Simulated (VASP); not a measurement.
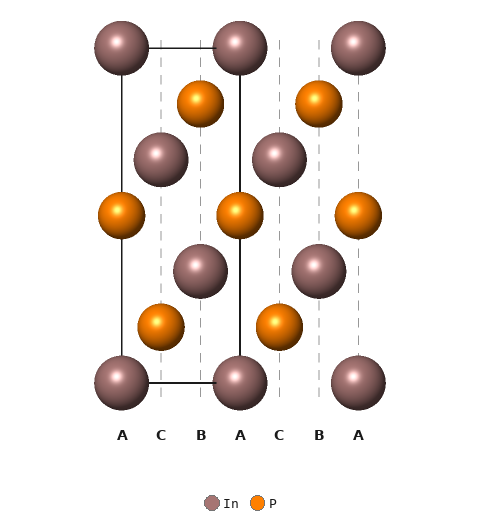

Projection along an edge of the hexagonal mesh, stacking direction [111] upwards. The dashed lines mark the three columns A (0, 0), B (1/3, 2/3) and C (2/3, 1/3). The box is the hexagonal cell of the face-centred cubic lattice. The sequence starts with the first layer at or above the cell's origin.

InP (space group Fm-3m, No. 225). Coordinates: the end point of a relaxation with VASP 6.6.1, VASP Kohn-Sham DFT of a periodic cell, r2SCAN with rVV10, VASP PAW PBE potentials, recommended.

**Give the sequence of layers in one repeat, with element and column.**

In(A) – P(C) – In(B) – P(A) – In(C) – P(B) (six layers in 9.48 Å).

**How are the P layers alone stacked?**

P layers alone: CAB, the cubic close-packed type.

**Which positions between or in the P layers do the other atoms fill?**

In: three octahedral sites, counted in one hexagonal cell.

Heights of the layers:

```tsv
layer	atoms (column)	height (Å)	to next (Å)
1	In(A)	0.00	1.58
2	P(C)	1.58	1.58
3	In(B)	3.16	1.58
4	P(A)	4.74	1.58
5	In(C)	6.32	1.58
6	P(B)	7.90	1.58
```

Timing: the VASP run behind this (2 atoms in its input) took 6.2 min on one MPI rank of Intel Xeon Platinum 8259CL (Skylake/Cascade Lake). Launch command: `mpirun -np 1 vasp_std > vasp.out`. The host was shared, so the time is rough.
